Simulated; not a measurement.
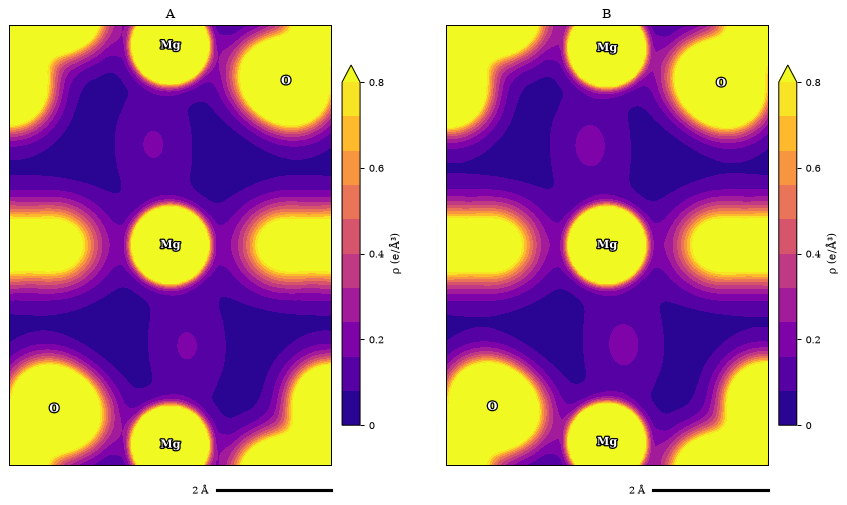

MgO$_{2}$. The valence pseudo-density of two cells that differ in size, on the (011) plane of each (indices in the axes of the calculation cell), at one length scale and on one colour scale; one has 9.6 and the other 9.9 Å³ an atom.

Computed with Kohn-Sham DFT of a periodic cell, r2SCAN with D4, built-in PAW.

In a PAW calculation such maps are meaningful between the atoms, not at the nuclei.

The larger cell:

```
Mg O
1.0
     4.92332    0.00000    0.00000
     0.00000    4.92332    0.00000
     0.00000    0.00000    4.92332
Mg O
4 8
Direct
  0.00000 0.00000 0.00000
  0.50000 0.00000 0.50000
  0.50000 0.50000 0.00000
  0.00000 0.50000 0.50000
  0.58942 0.91058 0.08942
  0.91058 0.08942 0.58942
  0.08942 0.58942 0.91058
  0.41058 0.41058 0.41058
  0.58942 0.58942 0.58942
  0.91058 0.41058 0.08942
  0.08942 0.91058 0.41058
  0.41058 0.08942 0.91058
```

The smaller cell: a = 4.861 Å, b = 4.861 Å, c = 4.861 Å, α = 90.00°, β = 90.00°, γ = 90.00°.

**Which is the denser cell? Describe the effect of the change.**

Panel B is the smaller cell, by 4 % in volume. From the larger cell to the smaller, the shortest Mg–O contact goes from 2.12 to 2.09 Å, and the density at its midpoint from 0.33 to 0.35 e/Å³; the pressure goes from −8 to −3.8 GPa; the Kohn–Sham gap goes from 4.3 eV to 4.5 eV.

Timing: two timed runs behind this (r2SCAN+D4 single point; inputs of 12 atoms) took 10 s of wall time each, on 2 threads of Arm Neoverse V2. Launch command: `dft run input.yaml --threads 2 --pin off --max-ram 5120MiB --backend cpu --events-out ev --progress --plain --runs-dir out`. The hosts were shared, so the times are rough. The program was a development build.
